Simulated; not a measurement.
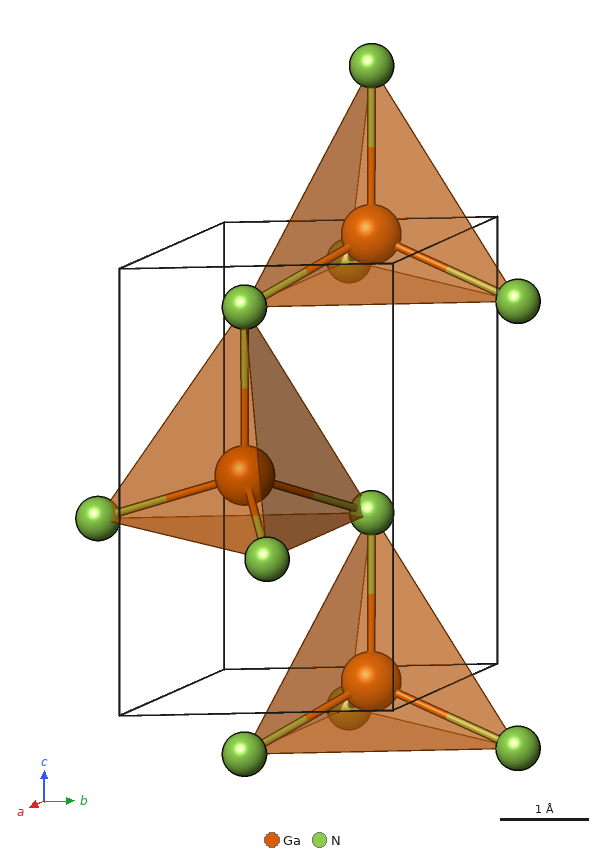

Polyhedral representation of a periodic structure, projected slightly off an axis. The wireframe shows the unit cell. A few atoms beyond the faces are included.

GaN, a = 3.183 Å, b = 3.143 Å, c = 5.184 Å, α = 90.00°, β = 90.00°, γ = 118.73°. Strictly the space group is P2_1 (No. 4, within 0.01 Å). It is a distorted form of a primitive hexagonal structure, space group P6_3mc (No. 186) within 0.25 Å: wurtzite. The structure was taken from a structure based on an entry of the Crystallography Open Database. The cell was then strained or its atoms displaced on purpose. It went into a calculation with the program.

This one geometry was computed with an electronic-structure code (DFT, plane waves, PAW) at three levels of theory: PBE, r2SCAN and HSE06. It was relaxed with r2SCAN and then strained.

Which level gives the highest pressure at this volume, and what does that say about its equilibrium volume?

Highest: PBE (6.2 GPa), which points to the largest equilibrium volume. Lowest, with the smallest volume: r2SCAN (0.0 GPa) and HSE06 (0.0 GPa). Levels within 0.5 GPa of each other can't be told apart.

How does the band gap change with the level of theory?

PBE: a gap of 1.84 eV, direct; r2SCAN: a gap of 2.26 eV, direct; HSE06: a gap of 3.11 eV, direct.

Collect the results in a table.

| level | cutoff (eV) | k-mesh of the run's cell | gap (eV) | pressure (GPa) |
| --- | --- | --- | --- | --- |
| PBE | 420 | 12×12×6 | 1.84 | 6.2 |
| r2SCAN | 500 | 12×12×6 | 2.26 | 0.0 |
| HSE06 | 420 | 6×6×4 | 3.11 | 0.0 |

Gaps are taken on the k-mesh, the band path or extra points of each run.

Wall time of the runs with 4 atoms in the input: PBE single point, 7.7 s; r2SCAN single point, 21 s; HSE06 single point, 52 s. They ran on 4 threads of Arm Neoverse V2. Launch command: `dft run input.yaml --threads 4 --pin off --max-ram 5529MiB --backend cpu --events-out ev --progress --plain --runs-dir out`. This isn't a like-for-like benchmark. The hosts were shared, so the times are rough. The program was a development build.
